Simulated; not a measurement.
System: Rh, space group Fm-3m (No. 225).

Input file:
```
crystal:
  lattice:
    - [0.0, 1.930245954, 1.930245954]
    - [1.930245954, 0.0, 1.930245954]
    - [1.930245954, 1.930245954, 0.0]
  atoms:
    - { symbol: Rh, position: [0.0, 0.0, 0.0] }
basis:
  ecutwfc: 420
kpoints:
  mp_grid: { grid: [20, 20, 20] }
hamiltonian:
  xc: pbe
scf:
  occupations: { method: fermi_dirac, width: 0.15 }
output:
  eigenvalues: true
phonons:
  method: dfpt
  eigenvectors: true
  qmesh: [2, 2, 2]
  temperatures: { t_max: 1000, t_step: 100 }
  qpath:
    path:
      - [[0.0, 0.0, 0.0], [0.5, 0.0, 0.5], [0.625, 0.25, 0.625]]
      - [[0.375, 0.375, 0.75], [0.0, 0.0, 0.0], [0.5, 0.5, 0.5], [0.5, 0.25, 0.75], [0.5, 0.0, 0.5]]
    npoints: 8
```

Launched with:
```bash
dft run input.yaml --threads 1 --pin off --max-ram 3072MiB --backend cpu --events-out ev --progress --plain --runs-dir out
```

Computed with an electronic-structure code: harmonic phonon frequencies at the irreducible points of a q mesh with atoms at rest in the given cell, q in fractions of the reciprocal cell vectors, no long-range term at q = 0, imaginary frequencies are negative, the first points where there are many; plane waves with PAW datasets. Level: PBE, no spin polarisation.

```tsv
setting	value
wave cutoff	420 eV
k mesh	20×20×20
occupations	Fermi–Dirac
smearing width	0.15 eV
volume relative to the relaxed cell	1.02
phonon method	linear response
q mesh	2×2×2
```

Describe the result: the phonon frequencies at several wave vectors (in fractions of the reciprocal vectors of the given cell).

No frequency is imaginary, so the structure is stable to these displacements at the wave vectors computed. The highest mode among the wave vectors computed lies at 216.4 cm⁻¹, at (0 0 −0.5).

```csv
at,frequency (cm⁻¹)
(0 0 0),0.0
(0 0 0),0.0
(0 0 0),0.0
(0 0 -0.5),124.7
(0 0 -0.5),124.7
(0 0 -0.5),216.4
(0 -0.5 -0.5),165.3
(0 -0.5 -0.5),165.3
(0 -0.5 -0.5),203.8
```

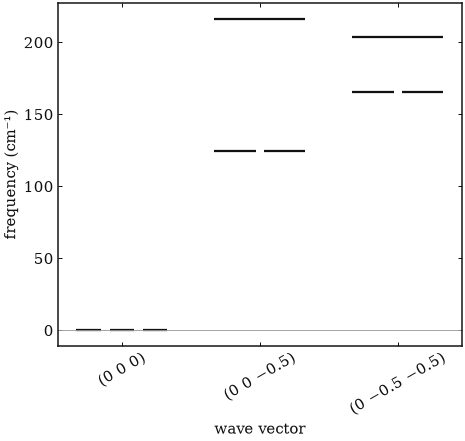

Imaginary frequencies are drawn as negative.

Note: metal sensitive to the k mesh.

The PBE phonon run behind this took 52 s on one thread of Intel Xeon 6975P-C (Granite Rapids), with a peak memory of 1.2 GiB. The host was shared with other jobs. The program was a development build.
